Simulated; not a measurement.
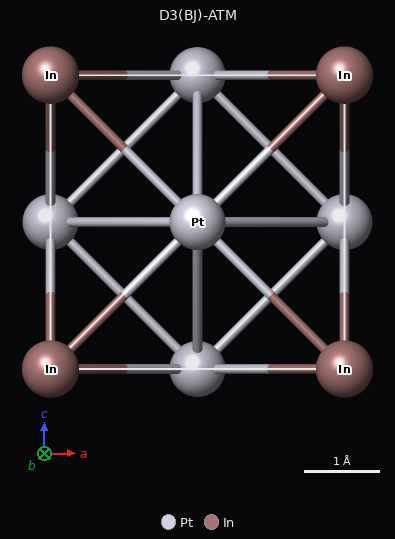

Crystalline InPt$_{3}$ (set up in Pm-3m), relaxed (cell and atoms) with several dispersion corrections. The picture shows the result with D3(BJ)-ATM. The picture is a ball-and-stick view of the cell of the calculation, seen along the b axis.

Computed with an electronic-structure code: PBEsol, built-in PAW. Settings: plane-wave cutoff 420 eV; k-point mesh 7 × 7 × 7; occupations fermi-dirac; smearing width 0.05 eV; no spin polarisation; cell and atoms relaxed; force threshold 0.01 eV/Å.

```tsv
dispersion correction	volume (Å³/atom)	a (Å)
D3(BJ)-ATM	15.568	3.964
D4	15.666	3.972
D3(BJ)	15.451	3.954
none	?	?
```

### Estimate the missing row from the others, and compare with the calculation.

With none the volume is the largest of the series, above D4 (15.666). The calculation gives 15.919 Å³/atom (a = 3.993 Å). In order of volume: D3(BJ) < D3(BJ)-ATM < D4 < none; the spread is 3.0 %.

Whether another phase lies lower wasn't checked.

Timing: 4 timed runs behind this (inputs of 4 atoms) took 6.7 to 8.5 s of wall time each, on 2 threads of Arm Neoverse V2. Of these: PBEsol cell relaxation, 6.7 s; PBEsol+D3(BJ) cell relaxation, 7.7 s; PBEsol+D4 cell relaxation, 8.3 s. This isn't a like-for-like benchmark. The hosts were shared, and the program was a development build.
